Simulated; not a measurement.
# TiO$_{2}$: single-point calculation (part 1 of 2)

The run: single-point calculation of TiO$_{2}$ (slab, 18 atoms in the cell). Method and program: DFT PBEsol, scalar-relativistic, plane waves, PAW, no spin polarisation.

The structure derives from an entry of the Crystallography Open Database. It belongs to a series of runs on one base structure; here: (0 0 1) slab cut from the bulk. Figures and captions count atoms from 1; the log counts them from 0 in places.

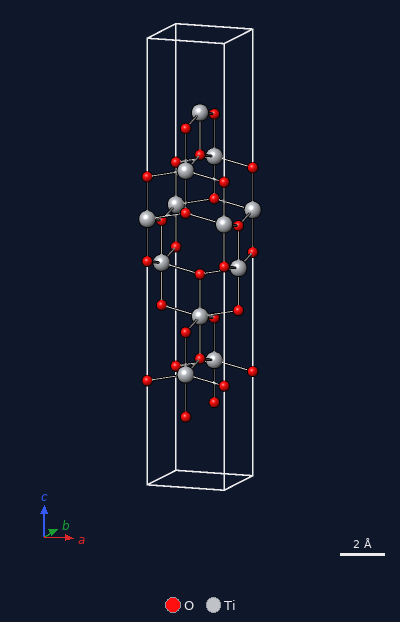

**Figure 1.** The structure (ball-and-stick view of the cell of the calculation, with the vacuum cut short, seen slightly off an axis). An atom can appear more than once, as a periodic image.

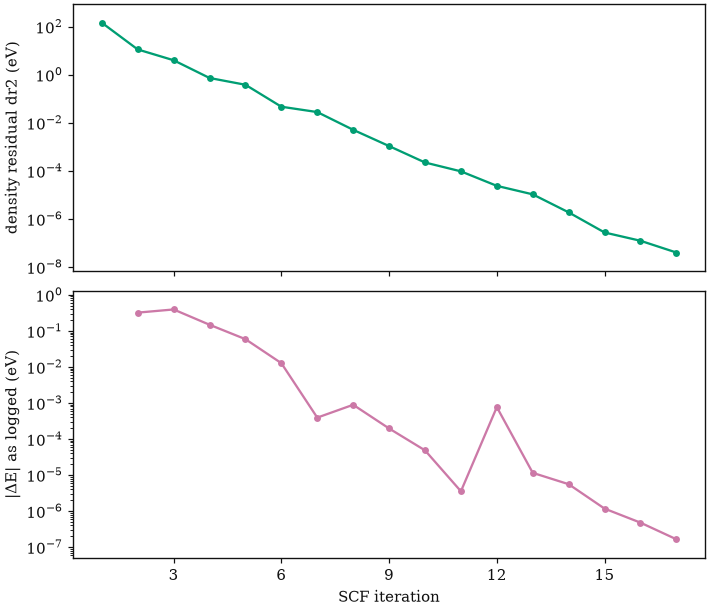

**Figure 2.** Convergence of the self-consistent field: density residual dr2 and size of the energy change against the SCF iteration. The residual falls at every step.

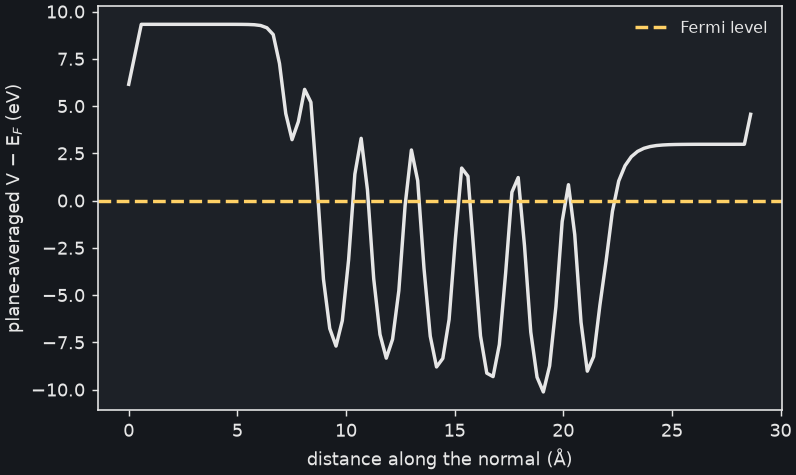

**Figure 3.** Plane average of the electrostatic potential energy of an electron across the cell, from the Fermi level. The vacuum level lies 2.98 eV above the Fermi level on the upper side and 9.32 eV on the lower.

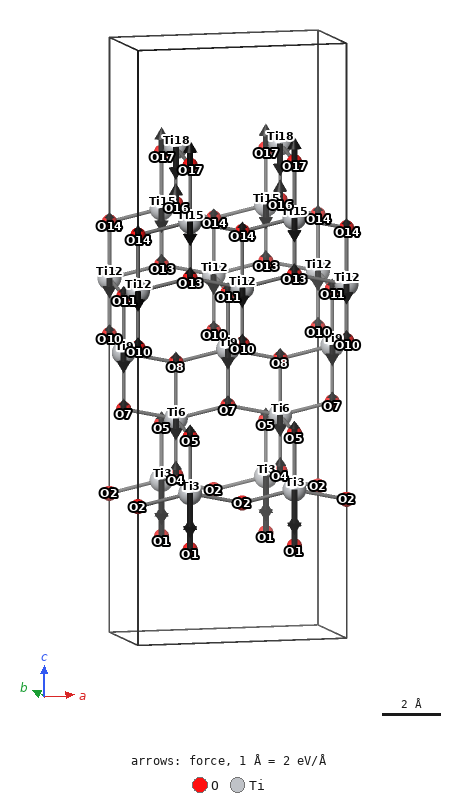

**Figure 4.** Forces on the atoms as black arrows (ball-and-stick view of the 2 × 1 repeat of the cell, with the vacuum cut short, seen slightly off an axis; atoms are numbered from 1 in the order of the input); the smallest are left out. The largest act on Ti3 (3.20 eV/Å); Ti18 (2.30 eV/Å); O1 (2.27 eV/Å); O17 (1.77 eV/Å), among others. The geometry is not a stationary point of this energy.

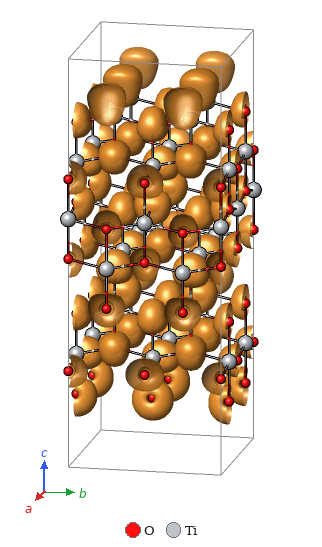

**Figure 5.** Isosurface of the electron localisation function at 0.7 (orange), seen slightly off an axis. Only the valence region is drawn (cores and ρ < 0.01 e/Å³ removed). Sticks mark near contacts. Values along some short contacts: Ti–O (1.93 Å): the ELF is about 0.20 at the midpoint (no shared pair; the contact is polar). Ti–O (1.98 Å): the ELF is about 0.25 at the midpoint (no shared pair; the contact is polar). The plotted fields are those of the smooth pseudo-waves, so they aren't physical inside the PAW spheres.

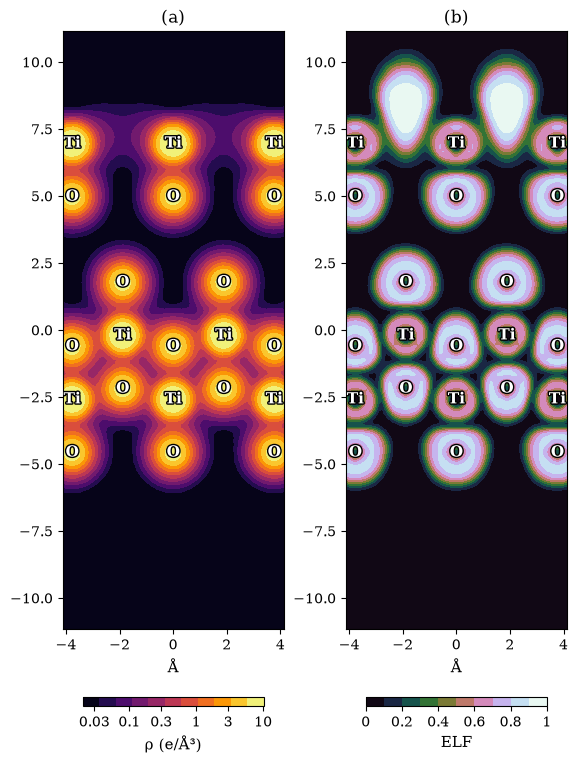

**Figure 6.** (a) valence charge density (pseudo); (b) ELF on the (010) plane of the calculation cell, a cut from vacuum to vacuum. Atoms in the plane: O and Ti. Ti–O (1.93 Å): ρ is about 0.75 e/Å³ halfway; the ELF is about 0.25 at the midpoint; no shared pair; the contact is polar. Ti–O (1.98 Å): ρ is about 0.68 e/Å³ halfway; the ELF is about 0.25 at the midpoint (no shared pair; the contact is polar). The density dies away to nearly zero in the vacuum. The strong features right at Ti lie inside the PAW spheres (semicore, d or f shells) and say nothing about bonding.

These pictures come from the run below.

### The input
```yaml
crystal:
  lattice:
    - [3.7706690536, 0.0, 0.0]
    - [0.0, 3.7706690536, 0.0]
    - [0.0, 0.0, 28.9149260276]
  atoms:
    - { symbol: O, position: [0.5, 0.0, 0.2593816077] }
    - { symbol: O, position: [0.0, 0.0, 0.3139357887] }
    - { symbol: Ti, position: [0.5, 0.0, 0.3279277613] }
    - { symbol: O, position: [0.5, 0.5, 0.3419197339] }
    - { symbol: O, position: [0.5, 0.0, 0.3964739149] }
    - { symbol: Ti, position: [0.5, 0.5, 0.4104658875] }
    - { symbol: O, position: [0.0, 0.5, 0.4244578601] }
    - { symbol: O, position: [0.5, 0.5, 0.4790120411] }
    - { symbol: Ti, position: [0.0, 0.5, 0.4930040137] }
    - { symbol: O, position: [0.0, 0.0, 0.5069959863] }
    - { symbol: O, position: [0.0, 0.5, 0.5615501673] }
    - { symbol: Ti, position: [0.0, 0.0, 0.5755421399] }
    - { symbol: O, position: [0.5, 0.0, 0.5895341125] }
    - { symbol: O, position: [0.0, 0.0, 0.6440882935] }
    - { symbol: Ti, position: [0.5, 0.0, 0.6580802661] }
    - { symbol: O, position: [0.5, 0.5, 0.6720722387] }
    - { symbol: O, position: [0.5, 0.0, 0.7266264197] }
    - { symbol: Ti, position: [0.5, 0.5, 0.7406183923] }
basis:
  ecutwfc: 420
kpoints:
  mp_grid: { grid: [7, 7, 1] }
hamiltonian:
  xc: pbesol
scf:
  occupations: { method: gaussian, width: 0.05 }
output:
  forces: true
  stress: true
  eigenvalues: true
  write_density: true
  write_potential: true
  elf: true
  volumetric_format: npy
efield:
  axis: 3
  dipole_correction: true
  ramp_width: 0.04
```

Launch command:
```bash
dft run input.yaml --threads 2 --pin off --max-ram 5120MiB --backend cpu --events-out ev --progress --plain --runs-dir out
```

### What the program printed
```
Engine: dft, aarch64-unknown-linux-gnu
Pseudopotentials: kind: paw
Pseudopotential: O, paw, valence charge 6, recommended cutoff 420 eV (normal), O.paw
Pseudopotential: Ti, paw, valence charge 12, recommended cutoff 420 eV (normal), Ti.paw
Functional definition: PBEsol
  exchange = pbesol_x
  correlation = pbesol_c
Crystal: 18 atoms, lattice volume = 411.111 Å³
Basis set: ecut = 420 eV, 8009 PW (Γ), exchange–correlation on 54×54×400 points (8 copies of the dense FFT grid, shifted against one another)
Bands: 90, of which v1, the nominal top of the filled ones, is band 72 counted from 1 (71 counted from 0)
Symmetry: 4 space group operations
Space group: Pmm2 (ITA 25), of the structure as read, at distance tolerance 7.4e-5 Å
k-points: 16 of 49
Non-local potential: O, projectors of the file, l = 0: 2, l = 1: 2, l = 2: 1
Non-local potential: Ti, projectors of the file, l = 0: 3, l = 1: 2, l = 2: 3, l = 3: 1
PAW form: soft (Blöchl's): semilocal exchange-correlation on the pseudo side does not see the compensation charge
PAW frozen core: O, regenerated for the run's functional, and the local potential with it (the file was generated under x = pbe(κ = 0.804, μ = 0.2195149727645171), c = pbe(β = 0.06672455060314922))
PAW frozen core: Ti, regenerated for the run's functional, and the local potential with it (the file was generated under x = pbe(κ = 0.804, μ = 0.2195149727645171), c = pbe(β = 0.06672455060314922))
PAW one-centre angular grid: O, 110 points (default); XC on 64 Gauss nodes
PAW one-centre angular grid: Ti, 590 points (default); XC on 64 Gauss nodes
Initial density: superposition of atomic densities (neutral atoms: chi_scale 0, normalization atom), corrected by the library's trained network
Initial wavefunctions: pseudopotential atomic-orbital guess
Functional: x = pbesol(κ = 0.804, μ = 0.12345679012345678), c = pbesol(β = 0.046)
```

Cost: a run of the PBEsol single point behind this (18 atoms in its input) took 80 s of wall time on 2 threads of Arm Neoverse V1, with a peak memory of 0.98 GiB. The host was shared, so the time is rough. The program was a development build.
